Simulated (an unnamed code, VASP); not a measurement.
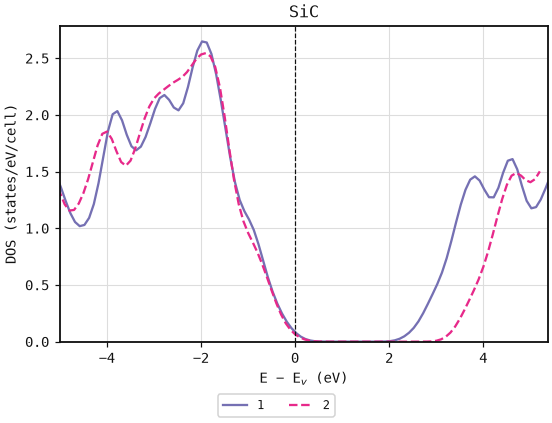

Total densities of states of wurtzite SiC, space group P6_3mc (No. 186), 4 atoms in the cell (a = 3.076 Å, c = 5.048 Å (hexagonal axes)), by two methods on the same cell. The DOS curves are built from the levels of the k mesh with Gaussians 0.55 eV wide, which also blur the band edges; ripples of that width can come from the mesh. Each is counted from its own valence-band top.

Question: Which curve is which? The methods: TB-mBJ (VASP), RPBE (unnamed code).

Answer: 1 is RPBE (unnamed code); 2 is TB-mBJ (VASP). RPBE (unnamed code) gives a gap of 2.37 eV and TB-mBJ (VASP) gives a gap of 3.34 eV.

Settings. RPBE (unnamed code): unnamed-code PAW, no spin polarisation, no spin-orbit coupling, 10×10×5 k mesh, 420 eV cutoff, Fermi-Dirac smearing of 0.05 eV (unnamed code). TB-mBJ (VASP): VASP PAW PBE potentials, release 64 (Si, C), no spin polarisation, no spin-orbit coupling, 10×10×6 k mesh, 520 eV cutoff, Gaussian smearing of 0.02 eV (VASP).

Gaps are the smallest over all k points computed. The two runs differ in program as well. The PAW data sets were made with another functional. RPBE (unnamed code): the k mesh misses the band edges, so the gap on the mesh is wider than the one along the path. LDA, GGA and most meta-GGA functionals understate gaps. TB-mBJ (VASP): the mesh misses the band edges, which the band path finds closer together. TB-mBJ (VASP): this is a model potential built to give gaps, with no total energy. The cell is at 7 GPa in RPBE.

Run times:

|  | VASP | unnamed code |
| --- | --- | --- |
| wall time | not given | 3.5 s |
| run on | 1 core | 2 threads |
| processor | Intel Xeon Platinum 8559C (Emerald Rapids) | Arm Neoverse V2 |
| launch command | `mpirun -np 1 vasp_std > vasp.out` | `dft run input.yaml --threads 2 --pin off --max-ram 5120MiB --backend cpu --events-out ev --progress --plain --runs-dir out` |

Each time is that of a single run on a shared host, so it is rough. A time includes anything else that the run computed. The unnamed code was a development build.
